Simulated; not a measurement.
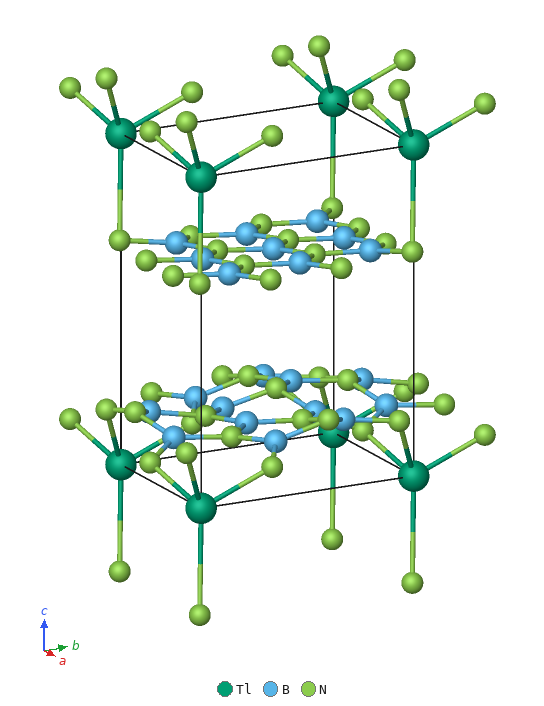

We look at a ball-and-stick model of the crystal slightly off an axis. The edges of the simulation cell are marked. Some neighbours outside the box are added. Cell: a = 7.537 Å, b = 7.537 Å, c = 8.343 Å, α = 90.00°, β = 90.00°, γ = 120.00°.

Give a description of the structure.

The structure is one of TlB17N18. There is no symmetry operation other than the lattice translations (P1). There are 36 atoms in the cell: 1 Tl, 17 B, 18 N. Each Tl atom is coordinated by four N at about 2.1 to 2.7 Å. About every B there are three N in a distorted trigonal planar arrangement at about 1.4 to 1.5 Å. The bonds build TlB17N18 layers parallel to (001).

The structure was taken from a structure listed in the Materials Project, repeated into a supercell with a point defect put in. The atoms were relaxed in a fixed cell with DFT PBE, scalar-relativistic, plane waves, PAW.

Run time: the PBE relaxation behind this (36 atoms in its input) needed 1.8 min (wall time) on 4 threads of Arm Neoverse V2, with a peak memory of 1.4 GiB. The host was shared with other jobs. The program was a development build.
